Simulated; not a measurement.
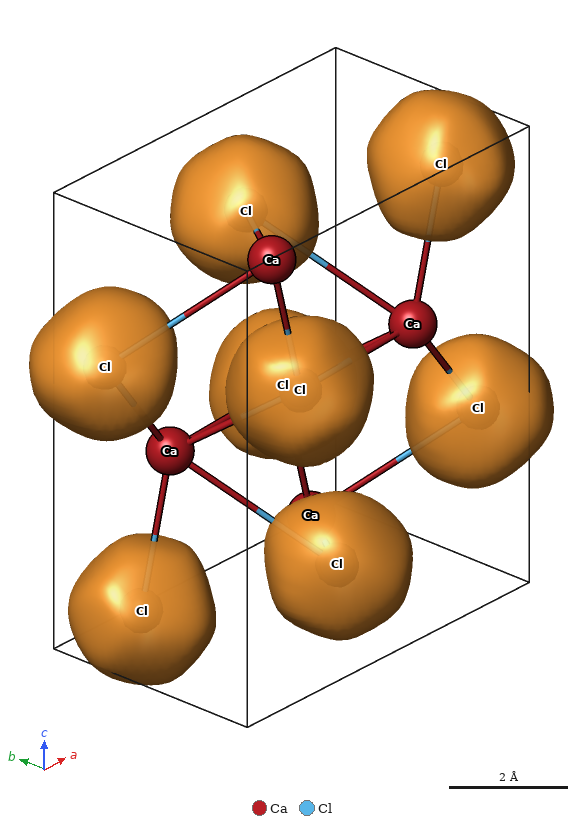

Figure. CaCl2. Isosurface of the ELF at 0.65 (orange), seen at an oblique angle. Core shells and regions of very low density are left out. Sticks mark near contacts.

Space group Pnma.

Theory: DFT r2SCAN, scalar-relativistic, plane waves, PAW.

In a PAW calculation such maps are meaningful between the atoms, not at the nuclei.

**Where are the electrons localised?**

At this value the surface marks out eight regions wrapped around Cl (the valence shell of each), counted in one cell of 12 atoms. Any copies at cell faces, edges or corners count once.

Values along the shortest contacts:
Ca–Cl (2.81 Å): the ELF peaks at about 0.90 in the valence shell of Cl, 0.8 Å from its nucleus, and is about 0.25 at the midpoint (an ionic contact with no shared pair). Ca–Cl (2.85 Å): the ELF peaks at about 0.90 in the valence shell of Cl, 0.9 Å from its nucleus, and is about 0.20 at the midpoint: an ionic contact with no shared pair.

Cost: the r2SCAN cell relaxation behind this (12 atoms in its input) took 3 min (wall time) on 2 threads of Arm Neoverse N1, with a peak memory of 1.3 GiB. The host was shared, so the time is rough. The program was a development build.
